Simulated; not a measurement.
## Run report: GaN, geometry relaxation (part 1 of 2)

System: GaN (P6₃mc, 4 atoms in the cell).
Method: DFT LDA, scalar-relativistic, plane waves, PAW, no spin polarisation.

The structure derives from an entry of the Crystallography Open Database. Figures and captions count atoms from 1; the log counts them from 0 in places.

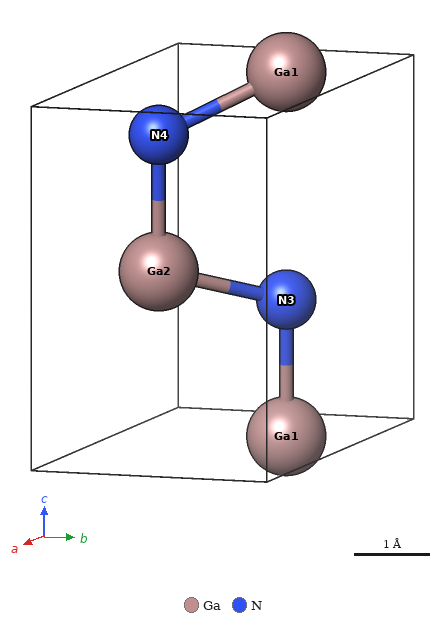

The structure as given in the input (ball-and-stick view of the cell of the calculation, seen at an oblique angle; atoms are numbered from 1 in the order of the input).

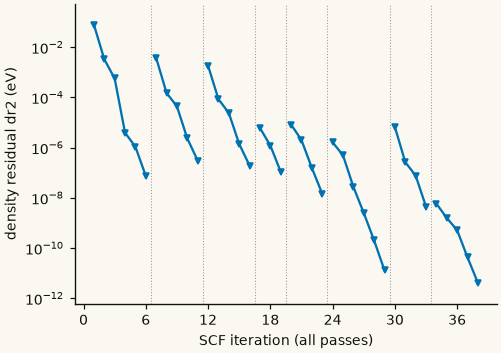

Convergence of the self-consistent field: density residual dr2 against the SCF iteration. The dotted lines part the SCF passes of the relaxation: geometry steps, rejected trials and re-solves on a re-selected basis. The 8 passes take 3 to 6 iterations each, 38 in all.

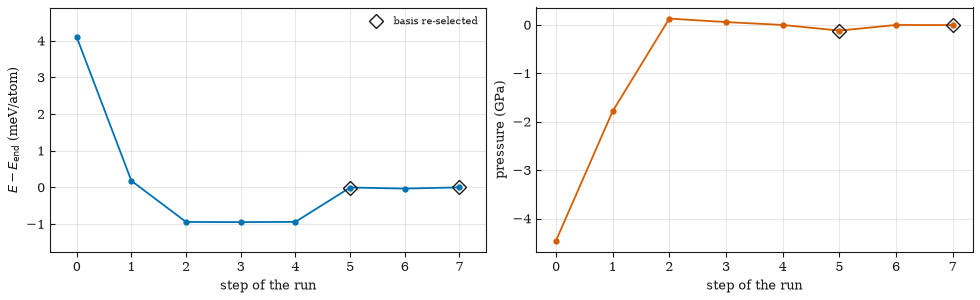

Progress of the relaxation, step by step (the first geometry is step 0 here and step 1 in the log).

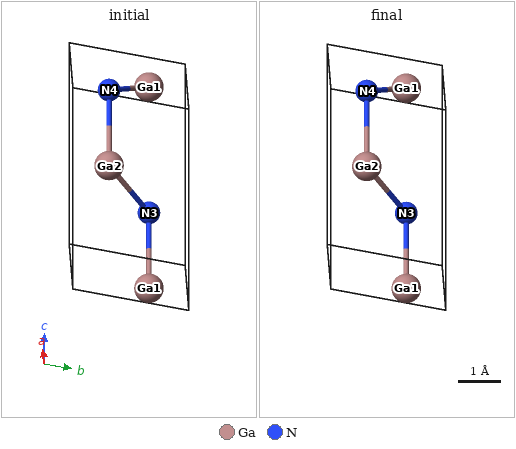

Before (left) and after (right) the relaxation, at one scale (ball-and-stick view of the cell of the calculation, seen at an oblique angle). The atoms keep their places relative to the cell (all moves are under 0.005 Å). Cell: a = b 3.180 → 3.152 Å (−0.9 %), c 5.166 → 5.138 Å (−0.5 %). Volume −2.3 %. Among the contacts that change: Ga1–N4 1.946 → 1.927 Å. The space group stays P6_3mc (No. 186). The energy falls by 4.1 meV per atom in 5 geometry steps. Largest force component: 0.13 eV/Å at the start, under 0.0001 eV/Å at the end. Pressure: −4.46 GPa at the start and 0.00 GPa at the end. The energy change given includes the shifts at the re-selections in mid-walk, which come without any move. A last SCF at the same geometry on a re-selected plane-wave basis shifts the energy by +0.0 meV per atom. (Atoms are counted from 1 in the order of the input.)

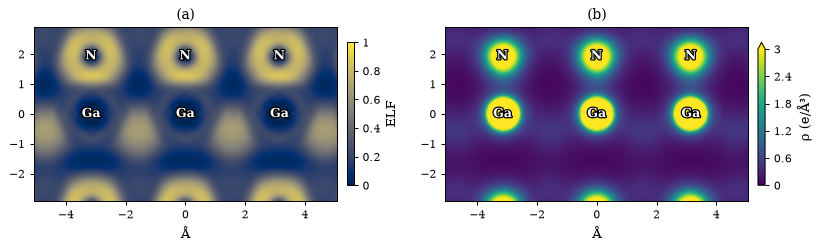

(a) electron localisation function; (b) valence charge density (pseudo) on the (100) plane of the conventional cell. Atoms in the plane: Ga and N. Ga–N (1.93 Å): ρ is about 0.79 e/Å³ halfway; the ELF is about 0.50 at the midpoint. Away from the nuclei the density in this plane falls to 0.06 e/Å³ at its lowest. The plotted fields are those of the smooth pseudo-waves, so they aren't physical inside the PAW spheres.

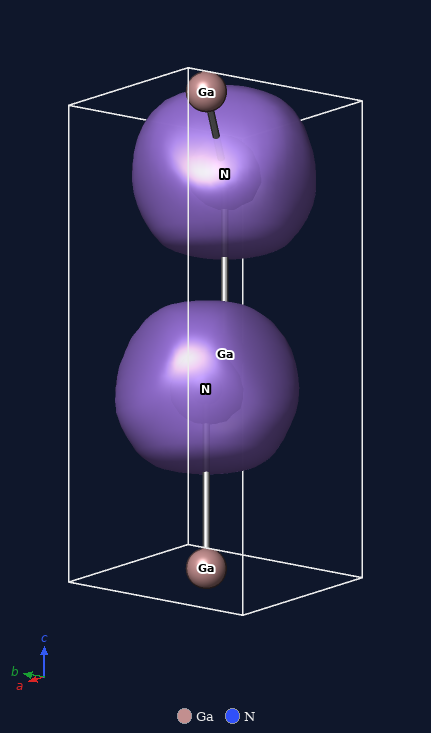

Isosurface of the electron localisation function at 0.6 (purple), seen at an oblique angle. Core shells and regions of very low density are left out. Sticks mark near contacts. The outline is the cell set on symmetry axes. Values along some short contacts: Ga–N (1.93 Å): the ELF is about 0.50 at the midpoint.

The input and output of the run follow.

## Input file
```yaml
crystal:
  lattice:
    - [3.18, 0.0, 0.0]
    - [-1.59, 2.753960784, 0.0]
    - [0.0, 0.0, 5.166]
  atoms:
    - { symbol: Ga, position: [0.3333333333, 0.6666666667, 0.0] }
    - { symbol: Ga, position: [0.6666666667, 0.3333333333, 0.5] }
    - { symbol: "N", position: [0.3333333333, 0.6666666667, 0.375] }
    - { symbol: "N", position: [0.6666666667, 0.3333333333, 0.875] }
basis:
  ecutwfc: 420
kpoints:
  mp_grid: { grid: [12, 12, 6] }
hamiltonian:
  xc: lda
scf:
  occupations: { method: gaussian, width: 0.02 }
output:
  forces: true
  stress: true
  eigenvalues: true
  write_density: true
  write_potential: true
  elf: true
  volumetric_format: npy
relax:
  adjacent_minimum: "off"
  f_tol: 0.005
  max_steps: 80
  cell: { stress_tol: 0.05 }
```

Launch command:
```bash
dft run input.yaml --threads 1 --pin off --max-ram 3072MiB --backend cpu --events-out ev --progress --plain --runs-dir out
```

## Log
```
Engine: dft, x86_64-unknown-linux-gnu
Pseudopotentials: kind: paw
Pseudopotential: Ga, paw, valence charge 13, recommended cutoff 420 eV (normal), Ga.paw
Pseudopotential: N, paw, valence charge 5, recommended cutoff 420 eV (normal), N.paw
Functional definition: SPW92
  exchange = slater_x
  correlation = pw_c
Crystal: 4 atoms, lattice volume = 45.242 Å³
Basis set: ecut = 420 eV, 881 PW (Γ)
Bands: 22, of which v1, the nominal top of the filled ones, is band 18 counted from 1 (17 counted from 0)
Symmetry: 12 space group operations
Space group: P63mc (ITA 186), of the structure as read, at distance tolerance 3.6e-5 Å
k-points: 76 of 864 (time reversal used)
Non-local potential: Ga, projectors of the file, l = 0: 2, l = 1: 2, l = 2: 3, l = 3: 1
Non-local potential: N, projectors of the file, l = 0: 2, l = 1: 2, l = 2: 1
PAW form: soft (Blöchl's): semilocal exchange-correlation on the pseudo side does not see the compensation charge
PAW frozen core: Ga, regenerated for the run's functional, and the local potential with it (the file was generated under x = pbe(κ = 0.804, μ = 0.2195149727645171), c = pbe(β = 0.06672455060314922))
PAW frozen core: N, regenerated for the run's functional, and the local potential with it (the file was generated under x = pbe(κ = 0.804, μ = 0.2195149727645171), c = pbe(β = 0.06672455060314922))
PAW one-centre angular grid: Ga, 590 points (default); XC on 64 Gauss nodes
PAW one-centre angular grid: N, 110 points (default); XC on 64 Gauss nodes
Initial density: superposition of atomic densities (neutral atoms: chi_scale 0, normalization atom), corrected by the library's trained network
Initial wavefunctions: pseudopotential atomic-orbital guess
Functional: x = slater, c = lda
SCF iter   1: F=—  HF=-8164.196507 eV  |F-HF|=—  |Δ(HF+E_count)|=         —  Δρ=1.36e-2  dr2=7.99e-2  ethr=1.77e-3  ⟨swp⟩=5.3  Hψ=6950  notcnv=0
preconditioner: auto → Resta (q_TF=auto, 2.626 Å⁻¹)  ε∞=5.0  [insulator: Δε(μ)=1.867 eV  Ē_g=16.547 eV  σ=0.020 eV  W_gap=1.00  n_scr=22 (ndim 8)  ℏωp=33.1 eV  f_vac=0.008  D(μ)=0.00/eV (n_scr^D=0)  ε∞_Penn≈5.0]
SCF iter   2: F=—  HF=-8164.174052 eV  |F-HF|=—  |Δ(HF+E_count)|=   2.25e-2  Δρ=3.60e-3  dr2=3.35e-3  ethr=2.22e-4  ⟨swp⟩=2.4  Hψ=3192  notcnv=0
SCF iter   3: F=—  HF=-8164.173136 eV  |F-HF|=—  |Δ(HF+E_count)|=   9.16e-4  Δρ=1.63e-3  dr2=5.73e-4  ethr=9.29e-6  ⟨swp⟩=1.1  Hψ=1683  notcnv=0
SCF iter   4: F=—  HF=-8164.172942 eV  |F-HF|=—  |Δ(HF+E_count)|=   1.93e-4  Δρ=1.28e-4  dr2=3.98e-6  ethr=1.59e-6  ⟨swp⟩=2.2  Hψ=2828  notcnv=0
SCF iter   5: F=—  HF=-8164.172945 eV  |F-HF|=—  |Δ(HF+E_count)|=   2.85e-6  Δρ=6.01e-5  dr2=1.09e-6  ethr=1.11e-8  ⟨swp⟩=2.0  Hψ=3025  notcnv=0
SCF iter   6: F=-8164.172944 eV  HF=-8164.172944 eV  |F-HF|=1.53e-9  |Δ(HF+E_count)|=   1.23e-6  Δρ=1.22e-5  dr2=7.50e-8  ethr=2.78e-10  ⟨swp⟩=6.0  Hψ=11194  notcnv=0
SCF 1 converged in 6 iterations: F = -8164.172944 eV  dr2 = 7.50e-8
  greatest PAW one-centre occupation: 0.996 electrons in one spin orbital (limit 2), on the Ga atom at site 0 (counted from 0), in its partial waves of l = 2
relax step   1: F+E_penalty+E_count = -8164.17294374 eV  Δ(F+E_penalty+E_count) = +0.000e0 eV  max|allowed force component| = 1.261e-1 eV/Å  Δτ_max = 0.0000 Å  P = -4.456 GPa  Ω = 45.242 Å³  (6 SCF iters, dr2 threshold 1.00e-7 eV, accepted)
Crystal: 4 atoms, lattice volume = 44.620 Å³
Basis set: ecut = 420 eV, 869 PW (Γ)
Initial density: handed on by an earlier stage of this run
Initial wavefunctions: those handed on with the density
iter 1 solved again at ethr=1.02e-5 eV; its pass at ethr=3.10e-3 eV (dr2=3.67e-3 eV) is discarded
SCF iter   1: F=—  HF=-8164.189738 eV  |F-HF|=—  |Δ(HF+E_count)|=         —  Δρ=2.77e-3  dr2=3.77e-3  ethr=1.02e-5  ⟨swp⟩=2.2  Hψ=8491  notcnv=0
preconditioner: auto → Resta (q_TF=auto, 2.632 Å⁻¹)  ε∞=5.0  [insulator: Δε(μ)=2.083 eV  Ē_g=16.669 eV  σ=0.020 eV  W_gap=1.00  n_scr=22 (ndim 8)  ℏωp=33.4 eV  f_vac=0.005  D(μ)=0.00/eV (n_scr^D=0)  ε∞_Penn≈5.0]
SCF iter   2: F=—  HF=-8164.188663 eV  |F-HF|=—  |Δ(HF+E_count)|=   1.07e-3  Δρ=5.91e-4  dr2=1.52e-4  ethr=1.02e-5  ⟨swp⟩=2.0  Hψ=2417  notcnv=0
SCF iter   3: F=—  HF=-8164.188626 eV  |F-HF|=—  |Δ(HF+E_count)|=   3.66e-5  Δρ=3.38e-4  dr2=4.44e-5  ethr=4.21e-7  ⟨swp⟩=1.0  Hψ=1674  notcnv=0
SCF iter   4: F=—  HF=-8164.188619 eV  |F-HF|=—  |Δ(HF+E_count)|=   7.52e-6  Δρ=8.01e-5  dr2=2.34e-6  ethr=1.23e-7  ⟨swp⟩=2.1  Hψ=3049  notcnv=0
SCF iter   5: F=-8164.188617 eV  HF=-8164.188617 eV  |F-HF|=4.20e-9  |Δ(HF+E_count)|=   1.80e-6  Δρ=3.11e-5  dr2=3.07e-7  ethr=1.11e-9  ⟨swp⟩=9.0  Hψ=14373  notcnv=0
SCF 2 converged in 5 iterations: F = -8164.188617 eV  dr2 = 3.07e-7
  greatest PAW one-centre occupation: 0.996 electrons in one spin orbital (limit 2), on the Ga atom at site 1 (counted from 0), in its partial waves of l = 2
relax step   2: F+E_penalty+E_count = -8164.18861678 eV  Δ(F+E_penalty+E_count) = -1.567e-2 eV  max|allowed force component| = 9.267e-2 eV/Å  Δτ_max = 0.0002 Å  P = -1.783 GPa  Ω = 44.620 Å³  energy of the carried Pulay correction = +2.542e-3 eV  (5 SCF iters, dr2 threshold 4.00e-7 eV, accepted)
Crystal: 4 atoms, lattice volume = 44.202 Å³
Basis set: ecut = 420 eV, 845 PW (Γ)
iter 1 solved again at ethr=5.07e-6 eV; its pass at ethr=3.10e-3 eV (dr2=1.82e-3 eV) is discarded
SCF iter   1: F=—  HF=-8164.193662 eV  |F-HF|=—  |Δ(HF+E_count)|=         —  Δρ=1.97e-3  dr2=1.86e-3  ethr=5.07e-6  ⟨swp⟩=2.0  Hψ=8261  notcnv=0
preconditioner: auto → Resta (q_TF=auto, 2.637 Å⁻¹)  ε∞=5.0  [insulator: Δε(μ)=2.142 eV  Ē_g=16.737 eV  σ=0.020 eV  W_gap=1.00  n_scr=22 (ndim 8)  ℏωp=33.5 eV  f_vac=0.005  D(μ)=0.00/eV (n_scr^D=0)  ε∞_Penn≈5.0]
SCF iter   2: F=—  HF=-8164.193131 eV  |F-HF|=—  |Δ(HF+E_count)|=   5.31e-4  Δρ=4.43e-4  dr2=8.60e-5  ethr=5.07e-6  ⟨swp⟩=2.0  Hψ=2421  notcnv=0
SCF iter   3: F=—  HF=-8164.193110 eV  |F-HF|=—  |Δ(HF+E_count)|=   2.10e-5  Δρ=2.47e-4  dr2=2.41e-5  ethr=2.39e-7  ⟨swp⟩=1.5  Hψ=2038  notcnv=0
SCF iter   4: F=—  HF=-8164.193107 eV  |F-HF|=—  |Δ(HF+E_count)|=   3.28e-6  Δρ=6.28e-5  dr2=1.41e-6  ethr=6.71e-8  ⟨swp⟩=2.4  Hψ=3104  notcnv=0
SCF iter   5: F=-8164.193106 eV  HF=-8164.193106 eV  |F-HF|=2.63e-8  |Δ(HF+E_count)|=   1.08e-6  Δρ=2.48e-5  dr2=1.93e-7  ethr=1.11e-9  ⟨swp⟩=9.0  Hψ=14433  notcnv=0
SCF 3 converged in 5 iterations: F = -8164.193106 eV  dr2 = 1.93e-7
relax step   3: F+E_penalty+E_count = -8164.19310585 eV  Δ(F+E_penalty+E_count) = -4.489e-3 eV  max|allowed force component| = 3.506e-2 eV/Å  Δτ_max = 0.0019 Å  P = +0.130 GPa  Ω = 44.202 Å³  energy of the carried Pulay correction = +4.267e-3 eV  (5 SCF iters, dr2 threshold 4.00e-7 eV, accepted)
Crystal: 4 atoms, lattice volume = 44.218 Å³
iter 1 solved again at ethr=1.66e-8 eV; its pass at ethr=3.10e-3 eV (dr2=5.98e-6 eV) is discarded
SCF iter   1: F=—  HF=-8164.193126 eV  |F-HF|=—  |Δ(HF+E_count)|=         —  Δρ=1.51e-4  dr2=6.11e-6  ethr=1.66e-8  ⟨swp⟩=2.7  Hψ=7840  notcnv=0
preconditioner: auto → Resta (q_TF=auto, 2.636 Å⁻¹)  ε∞=5.0  [insulator: Δε(μ)=2.125 eV  Ē_g=16.733 eV  σ=0.020 eV  W_gap=1.00  n_scr=22 (ndim 8)  ℏωp=33.5 eV  f_vac=0.005  D(μ)=0.00/eV (n_scr^D=0)  ε∞_Penn≈5.0]
SCF iter   2: F=—  HF=-8164.193124 eV  |F-HF|=—  |Δ(HF+E_count)|=   1.92e-6  Δρ=7.07e-5  dr2=1.22e-6  ethr=1.66e-8  ⟨swp⟩=2.3  Hψ=2383  notcnv=0
SCF iter   3: F=-8164.193124 eV  HF=-8164.193124 eV  |F-HF|=3.63e-8  |Δ(HF+E_count)|=   3.85e-7  Δρ=1.68e-5  dr2=1.10e-7  ethr=6.30e-10  ⟨swp⟩=6.0  Hψ=11067  notcnv=0
SCF 4 converged in 3 iterations: F = -8164.193124 eV  dr2 = 1.10e-7
relax step   4: F+E_penalty+E_count = -8164.19312376 eV  Δ(F+E_penalty+E_count) = -1.790e-5 eV  max|allowed force component| = 1.790e-2 eV/Å  Δτ_max = 0.0007 Å  P = +0.058 GPa  Ω = 44.218 Å³  energy of the carried Pulay correction = +4.201e-3 eV  (3 SCF iters, dr2 threshold 2.27e-7 eV, accepted)
Crystal: 4 atoms, lattice volume = 44.231 Å³
iter 1 solved again at ethr=2.31e-8 eV; its pass at ethr=3.10e-3 eV (dr2=8.32e-6 eV) is discarded
SCF iter   1: F=—  HF=-8164.193102 eV  |F-HF|=—  |Δ(HF+E_count)|=         —  Δρ=1.87e-4  dr2=8.38e-6  ethr=2.31e-8  ⟨swp⟩=2.7  Hψ=7699  notcnv=0
preconditioner: auto → Resta (q_TF=auto, 2.636 Å⁻¹)  ε∞=5.0  [insulator: Δε(μ)=2.126 eV  Ē_g=16.731 eV  σ=0.020 eV  W_gap=1.00  n_scr=22 (ndim 8)  ℏωp=33.5 eV  f_vac=0.006  D(μ)=0.00/eV (n_scr^D=0)  ε∞_Penn≈5.0]
SCF iter   2: F=—  HF=-8164.193100 eV  |F-HF|=—  |Δ(HF+E_count)|=   2.44e-6  Δρ=9.17e-5  dr2=2.02e-6  ethr=2.31e-8  ⟨swp⟩=2.2  Hψ=2739  notcnv=0
SCF iter   3: F=—  HF=-8164.193099 eV  |F-HF|=—  |Δ(HF+E_count)|=   5.71e-7  Δρ=1.88e-5  dr2=1.57e-7  ethr=5.62e-9  ⟨swp⟩=2.1  Hψ=2778  notcnv=0
SCF iter   4: F=-8164.193099 eV  HF=-8164.193099 eV  |F-HF|=5.40e-9  |Δ(HF+E_count)|=   2.00e-8  Δρ=6.41e-6  dr2=1.47e-8  ethr=1.18e-10  ⟨swp⟩=7.2  Hψ=9298  notcnv=0
SCF 5 converged in 4 iterations: F = -8164.193099 eV  dr2 = 1.47e-8
```

Time and hardware: a run of the LDA cell relaxation behind this (4 atoms in its input) took 50 s on one thread of Intel Xeon 6975P-C (Granite Rapids), with a peak memory of 0.41 GiB. The host was shared with other jobs. The program was a development build.
